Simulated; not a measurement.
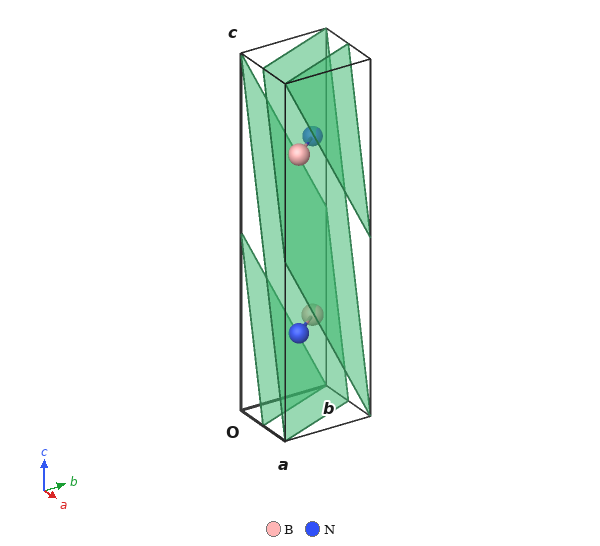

For BN, the end point of a relaxation with DFT PBEsol, scalar-relativistic, plane waves, PAW: every member of one family of equally spaced planes, hx + ky + lz = a whole number, that cuts the unit cell is shaded (one member passes through the origin O, touching the cell only at an edge or corner). Symmetry computed with spglib at a tolerance of 0.002 Å; standard conventional cell.

a = 2.504 Å, b = 2.504 Å, c = 7.019 Å, α = 90.00°, β = 90.00°, γ = 120.00°.

**Index the planes.**

(2 1 2), in four indices (2 1 −3 2); the opposite sign names the same planes. The member next to the origin meets the axes a at 1/2, b at 1, c at 1/2.

**What is the spacing?**

d = 0.798 Å.

**Which atoms of the cell lie in these planes (within 0.03 Å)?**

No atom.

**The space group is No. 194, P6₃/mmc. How many reflections hkl are equivalent to this one (itself included), and does it occur?**

24 reflections are equivalent in the Laue class 6/mmm. The space group allows the reflection.

A run of the PBEsol cell relaxation behind this (4 atoms in its input) needed 11 s (wall time) on 4 threads of Arm Neoverse N1, with a peak memory of 0.32 GiB. The host was shared with other jobs. The program was a development build.
